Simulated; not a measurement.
Cu: geometry relaxation (part 2 of 2)

Continued. System: Cu (slab, 10 atoms in the cell). Method: DFT PBEsol, scalar-relativistic, plane waves, PAW, no spin polarisation; cutoff 420 eV, 12×12×1 k-mesh, Gaussian smearing of 0.1 eV. The structure derives from a Materials Project entry. The input holds or restrains some coordinates. It belongs to a series of runs on one base structure; here: clean slab, lower half held.

Geometry of the input (Å; fractional positions):
```
2.5198  0.0000  0.0000
-1.2599  2.1822  0.0000
0.0000  0.0000  35.5293
Cu 0.3333  0.6667  0.2392
Cu 0.0000  0.0000  0.2972
Cu 0.6667  0.3333  0.3551
Cu 0.0000  0.0000  0.4131
Cu 0.3333  0.6667  0.4710
Cu 0.0000  0.0000  0.5290
Cu 0.6667  0.3333  0.5869
Cu 0.0000  0.0000  0.6449
Cu 0.3333  0.6667  0.7028
Cu 0.0000  0.0000  0.7608
```

## Output, continued
```
--- Forces (eV/Å), atoms counted from 1 ---
  atom   1  Cu    -0.00000000    -0.00000000     0.06558950
  atom   2  Cu    -0.00000000     0.00000000    -0.02332171
  atom   3  Cu     0.00000000     0.00000000    -0.02233120
  atom   4  Cu    -0.00000000     0.00000000    -0.01459863
  atom   5  Cu    -0.00000000    -0.00000000    -0.00252193
  atom   6  Cu     0.00000000    -0.00000000     0.00015378
  atom   7  Cu     0.00000000    -0.00000000     0.00728659
  atom   8  Cu     0.00000000     0.00000000     0.01517888
  atom   9  Cu    -0.00000000     0.00000000    -0.00300440
  atom  10  Cu     0.00000000     0.00000000    -0.02242933
  max |Σ_I F_I| component: 1.56e-6 eV/Å
--- Band table (eV; the first three rows and the last of 19) ---
  k-point 0: bands = ["-104.2726", "-104.2541", "-104.2508", "-104.2474", "-104.2354", "-104.2312", "-104.2156", "-104.1880", "-104.0064", "-103.9933", "-61.8224", "-61.8110", "-61.8022", "-61.7820", "-61.7534", "-61.7491", "-61.7491", "-61.7310", "-61.7302", "-61.7302", "-61.7222", "-61.7222", "-61.7184", "-61.7184", "-61.7041", "-61.7041", "-61.7030", "-61.6965", "-61.6965", "-61.6945", "-61.6835", "-61.6835", "-61.6514", "-61.6514", "-61.5114", "-61.5114", "-61.4997", "-61.4997", "-61.4681", "-61.4532", "-1.5835", "-1.3277", "-0.9218", "-0.3533", "0.3433", "1.0997", "1.8126", "2.3459", "2.6391", "2.7390", "4.7343", "4.7471", "4.8470", "4.8657", "4.9501", "4.9626", "4.9626", "4.9666", "4.9666", "4.9666", "4.9953", "4.9953", "4.9990", "4.9990", "5.0613", "5.0613", "5.1052", "5.1195", "5.1195", "5.1314", "5.1314", "5.1605", "5.1605", "5.2901", "5.2901", "5.3135", "5.3135", "5.5083", "5.7321", "5.7321", "5.7995", "5.7995", "5.8708", "5.8708", "5.9400", "5.9400", "6.0671", "6.0671", "6.2009", "6.2009", "6.2329", "6.2968", "6.2968", "6.3764", "6.3764", "6.4397", "6.4397", "6.4592", "6.4592", "7.3475", "7.4727", "12.3599", "12.6029", "13.0732", "13.4379", "14.4050", "14.5807", "16.1528", "16.1594", "18.1118", "18.2044", "20.3743", "20.5144", "22.9046"]
  k-point 1: bands = ["-104.2718", "-104.2533", "-104.2499", "-104.2466", "-104.2348", "-104.2304", "-104.2149", "-104.1873", "-104.0056", "-103.9925", "-61.8199", "-61.8091", "-61.8009", "-61.7816", "-61.7565", "-61.7540", "-61.7508", "-61.7377", "-61.7327", "-61.7319", "-61.7285", "-61.7241", "-61.7219", "-61.7202", "-61.7117", "-61.7055", "-61.7047", "-61.6998", "-61.6982", "-61.6949", "-61.6893", "-61.6849", "-61.6577", "-61.6530", "-61.5179", "-61.5131", "-61.5062", "-61.5013", "-61.4674", "-61.4525", "-1.3524", "-1.0987", "-0.6967", "-0.1336", "0.5554", "1.3024", "2.0040", "2.5221", "2.7980", "2.8842", "4.6301", "4.6709", "4.7470", "4.7682", "4.8292", "4.8659", "4.9047", "4.9166", "4.9647", "4.9837", "5.0017", "5.0320", "5.0433", "5.0703", "5.0764", "5.0806", "5.1085", "5.1270", "5.1326", "5.1846", "5.1853", "5.2071", "5.2286", "5.2311", "5.2672", "5.3293", "5.3632", "5.3865", "5.5229", "5.6797", "5.7003", "5.7562", "5.7651", "5.8542", "5.8618", "5.9426", "5.9756", "6.0577", "6.0651", "6.1421", "6.2004", "6.2218", "6.3007", "6.3823", "6.3946", "6.4469", "6.4662", "6.6793", "7.1627", "7.9236", "8.1321", "12.4745", "12.8003", "13.2629", "13.6265", "14.5897", "14.7773", "16.3407", "16.3621", "18.3172", "18.3951", "20.5801", "20.7062", "23.1090"]
  k-point 2: bands = ["-104.2697", "-104.2511", "-104.2474", "-104.2444", "-104.2331", "-104.2283", "-104.2131", "-104.1853", "-104.0035", "-103.9904", "-61.8130", "-61.8039", "-61.7977", "-61.7816", "-61.7744", "-61.7609", "-61.7554", "-61.7548", "-61.7462", "-61.7429", "-61.7366", "-61.7293", "-61.7283", "-61.7271", "-61.7248", "-61.7188", "-61.7095", "-61.7049", "-61.7029", "-61.7020", "-61.6960", "-61.6888", "-61.6743", "-61.6574", "-61.5356", "-61.5239", "-61.5175", "-61.5058", "-61.4656", "-61.4507", "-0.6760", "-0.4305", "-0.0427", "0.4987", "1.1571", "1.8642", "2.5199", "2.9871", "3.2127", "3.2602", "4.3906", "4.4300", "4.4938", "4.5439", "4.6084", "4.6406", "4.7027", "4.7390", "4.7730", "4.8729", "4.9047", "4.9525", "5.0471", "5.0627", "5.1149", "5.1491", "5.1825", "5.1929", "5.2257", "5.2567", "5.2802", "5.2897", "5.3190", "5.3327", "5.3561", "5.4059", "5.4312", "5.5119", "5.5383", "5.5702", "5.6341", "5.6632", "5.7198", "5.7567", "5.8385", "5.8521", "5.9479", "5.9825", "6.0624", "6.1681", "6.1968", "6.3059", "6.3942", "6.4277", "6.4628", "6.4857", "6.7945", "7.3284", "8.0782", "8.9811", "9.3931", "12.8213", "13.3842", "13.8635", "14.2009", "15.1662", "15.3683", "16.9121", "16.9689", "18.9276", "18.9650", "21.1801", "21.2616", "22.6552"]
  k-point 18: bands = ["-104.2595", "-104.2404", "-104.2353", "-104.2335", "-104.2255", "-104.2180", "-104.2046", "-104.1758", "-103.9936", "-103.9805", "-61.8213", "-61.8195", "-61.8065", "-61.8016", "-61.8016", "-61.7988", "-61.7958", "-61.7915", "-61.7890", "-61.7816", "-61.7809", "-61.7740", "-61.7705", "-61.7659", "-61.7552", "-61.7544", "-61.7426", "-61.7402", "-61.7371", "-61.7258", "-61.7183", "-61.7180", "-61.7083", "-61.7049", "-61.5799", "-61.5788", "-61.5682", "-61.5670", "-61.4572", "-61.4424", "3.8545", "3.8584", "3.8775", "3.8988", "3.9005", "3.9215", "3.9414", "3.9560", "3.9722", "3.9828", "4.0008", "4.0171", "4.0733", "4.1164", "4.1305", "4.1327", "4.1501", "4.2846", "4.3010", "4.6874", "4.7028", "4.7095", "4.7229", "4.7510", "4.7970", "4.8186", "4.8549", "5.1962", "5.1973", "5.2577", "5.2660", "5.5397", "5.5558", "5.5632", "5.5825", "5.8677", "5.9020", "5.9389", "5.9654", "6.0662", "6.2780", "6.3081", "6.3254", "6.3483", "6.3798", "6.3823", "6.3836", "6.4012", "6.4242", "6.4293", "11.3980", "11.4115", "11.4824", "11.6151", "11.6462", "11.7635", "11.8663", "11.9350", "12.1259", "12.3610", "12.5849", "12.5887", "12.6743", "12.8679", "13.1977", "14.3763", "14.5816", "14.9915", "15.0768", "15.3014", "15.7386", "15.7608", "16.4592", "16.5660"]
--- Relaxed structure (2 steps of the walk, 2 accepted, 0 SCFs on fresh bases) ---
  F+E_penalty+E_count = -65886.50180019 eV   max|allowed force component| = 2.243e-2 eV/Å
  atoms:
    - { symbol: Cu, position: [0.33333333333333337, 0.6666666666666666, 0.23923900649999996] }
    - { symbol: Cu, position: [-1.4802973661453345e-17, -1.665334537155839e-17, 0.29718589389999994] }
    - { symbol: Cu, position: [0.6666666666666667, 0.33333333333333326, 0.35513278139999993] }
    - { symbol: Cu, position: [-1.4802973661453345e-17, -1.665334537155839e-17, 0.41307966879999997] }
    - { symbol: Cu, position: [0.33333333333333337, 0.6666666666666666, 0.47102655629999995] }
    - { symbol: Cu, position: [-1.481077212692317e-17, -1.665334537155839e-17, 0.5289691294190781] }
    - { symbol: Cu, position: [0.6666666666666667, 0.33333333333333326, 0.5869085917919848] }
    - { symbol: Cu, position: [-1.4892864594020635e-17, -1.6653345371558375e-17, 0.6448174889785873] }
    - { symbol: Cu, position: [0.33333333333333337, 0.6666666666666666, 0.7026638101500294] }
    - { symbol: Cu, position: [-1.5228574426978225e-17, -1.665334537155839e-17, 0.7605255418883857] }
```

## Trajectory as extended XYZ (Å, eV, eV/Å), 2 frames, from step=1 to step=2
```
10
Lattice="2.5198 0.0000 0.0000 -1.2599 2.1822 0.0000 0.0000 0.0000 35.5293" Properties=species:S:1:pos:R:3:forces:R:3 step=1 energy=-65886.50156
Cu    0.0000    1.4548    8.5000    0.0000   0.0000   0.0657
Cu    0.0000    0.0000   10.5588    0.0000   0.0000  -0.0235
Cu    1.2599    0.7274   12.6176    0.0000   0.0000  -0.0226
Cu    0.0000    0.0000   14.6764    0.0000   0.0000  -0.0145
Cu    0.0000    1.4548   16.7353    0.0000   0.0000  -0.0019
Cu    0.0000    0.0000   18.7941    0.0000   0.0000   0.0012
Cu    1.2599    0.7274   20.8529    0.0000   0.0000   0.0122
Cu    0.0000    0.0000   22.9117    0.0000   0.0000   0.0248
Cu    0.0000    1.4548   24.9705    0.0000   0.0000  -0.0067
Cu    0.0000    0.0000   27.0293    0.0000   0.0000  -0.0348
10
Lattice="2.5198 0.0000 0.0000 -1.2599 2.1822 0.0000 0.0000 0.0000 35.5293" Properties=species:S:1:pos:R:3:forces:R:3 step=2 energy=-65886.50180
Cu    0.0000    1.4548    8.5000    0.0000   0.0000   0.0656
Cu    0.0000    0.0000   10.5588    0.0000   0.0000  -0.0233
Cu    1.2599    0.7274   12.6176    0.0000   0.0000  -0.0223
Cu    0.0000    0.0000   14.6764    0.0000   0.0000  -0.0146
Cu    0.0000    1.4548   16.7353    0.0000   0.0000  -0.0025
Cu    0.0000    0.0000   18.7939    0.0000   0.0000   0.0002
Cu    1.2599    0.7274   20.8525    0.0000   0.0000   0.0073
Cu    0.0000    0.0000   22.9099    0.0000   0.0000   0.0152
Cu    0.0000    1.4548   24.9652    0.0000   0.0000  -0.0030
Cu    0.0000    0.0000   27.0210    0.0000   0.0000  -0.0224
```

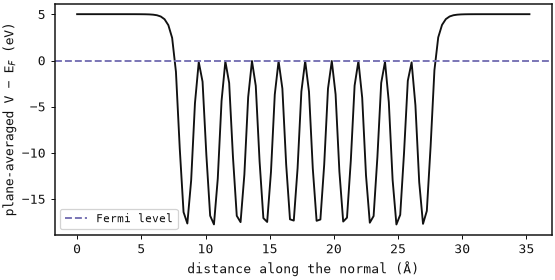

Fig. 1: Plane average of the electrostatic potential energy of an electron across the cell, from the Fermi level. The vacuum level lies 5.02 eV above the Fermi level.

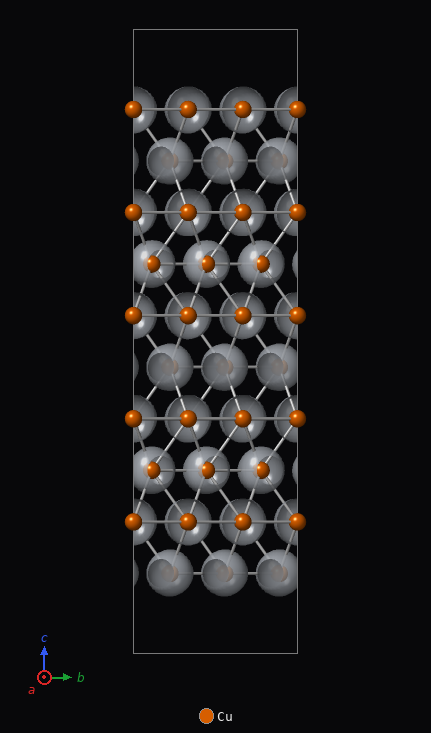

Fig. 2: Isosurface of the valence pseudo-density at 0.5 e/Å³ (grey), seen along the a axis. Sticks mark near contacts. At this value the density breaks into separate islands; it holds about 90 % of the electrons treated as valence (semicore included). It is pinched off along the Cu–Cu (2.52 Å) contacts. On the grid the lowest density along these lines, outside the cores, is 0.29 e/Å³ (Cu–Cu, 2.52 Å). The fields are those of the smooth PAW valence density.

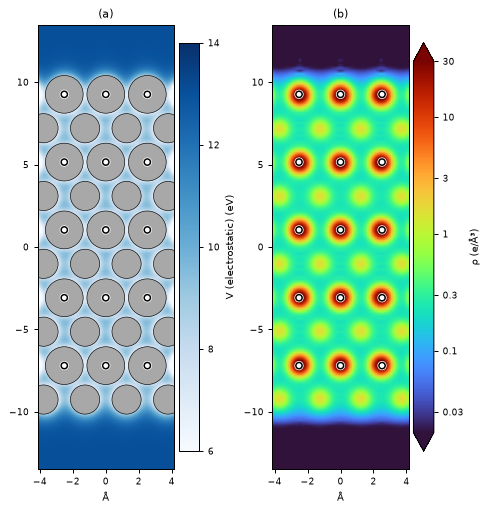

Fig. 3: (a) electrostatic potential energy of an electron; (b) valence electron density on the (11̄0) plane of the calculation cell, a cut from vacuum to vacuum. Circles mark the nuclei in the plane (Cu). Grey discs, where drawn, cover atomic cores. Atoms in the plane: Cu. Cu–Cu (2.52 Å): ρ at the midpoint is about 0.29 e/Å³. The density dies away to nearly zero in the vacuum.

A run of the PBEsol relaxation behind this (10 atoms in its input) took 21 s on 2 threads of AMD EPYC 9R45 (Zen 5), with a peak memory of 0.77 GiB. Command: `dft run input.yaml --threads 2 --pin off --max-ram 5120MiB --backend cpu --events-out ev --progress --plain --runs-dir out`. The host was shared, so the time is rough. The program was a development build.
